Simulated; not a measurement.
```cif
data_structure
_symmetry_space_group_name_H-M 'P 1'
_symmetry_Int_Tables_number 1
_cell_length_a 4.0670
_cell_length_b 4.0670
_cell_length_c 9.0630
_cell_angle_alpha 90.000
_cell_angle_beta 90.000
_cell_angle_gamma 90.000
_cell_volume 149.91
loop_
_atom_site_label
_atom_site_type_symbol
_atom_site_fract_x
_atom_site_fract_y
_atom_site_fract_z
_atom_site_occupancy
La1 La 0.50000 0.00000 0.13612 1
La2 La 0.00000 0.50000 0.86388 1
Ag1 Ag 0.00000 0.00000 0.50000 1
Ag2 Ag 0.50000 0.50000 0.50000 1
S1 S 0.50000 0.00000 0.69432 1
S2 S 0.00000 0.50000 0.30568 1
O1 O 0.00000 0.00000 0.00000 1
O2 O 0.50000 0.50000 0.00000 1
```

Space group P4/nmm.

These are results of DFT r2SCAN, scalar-relativistic, plane waves, PAW, not measurements.

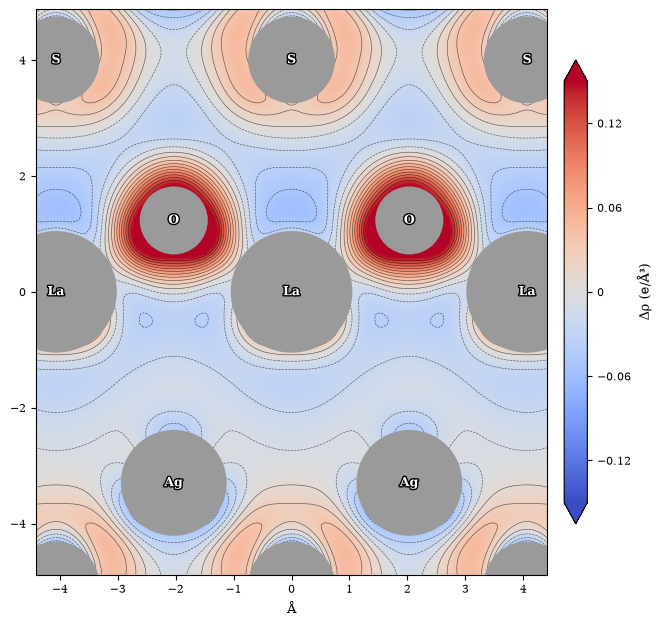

LaAgSO. Density of the crystal less the sum of free-atom densities: a map on the (100) plane of the conventional cell, with grey discs over the atomic cores. Cores are masked to 1.0 Å (La), 0.9 Å (Ag), 0.7 Å (S) and 0.6 Å (O).

In a PAW calculation such maps are meaningful between the atoms, not at the nuclei.

**Describe the bonding charge.**

La–O (2.38 Å): Δρ is +0.03 e/Å³ at the midpoint (close to a masked core, so read it with care). Ag–S (2.69 Å): Δρ is +0.03 e/Å³ at the midpoint. Ag–Ag (2.88 Å): Δρ is about zero at the midpoint (this contact isn't in the plane drawn). La–S (3.26 Å): Δρ is about zero at the midpoint, so little or no bond charge builds up halfway (this contact isn't in the plane drawn). Over the whole cell, outside the masked cores, the largest gain lies at the edge of the masked core of O, and the largest loss, 0.06 e/Å³, lies 1.4 Å from a lanthanum nucleus and 2.0 Å from an oxygen one. In all about 0.25 e an atom is rearranged against the free atoms. Bader charges: La +2.07, Ag +0.31, S −1.04 and O −1.34 e.

Cost: the run behind this (8 atoms in its input) took 72 s of wall time on 2 threads of Arm Neoverse N1, with a peak memory of 0.81 GiB. The command was `dft run input.yaml --threads 2 --pin off --max-ram 4096MiB --backend cpu --events-out ev --progress --plain --runs-dir out`. The host was shared, and the program was a development build.
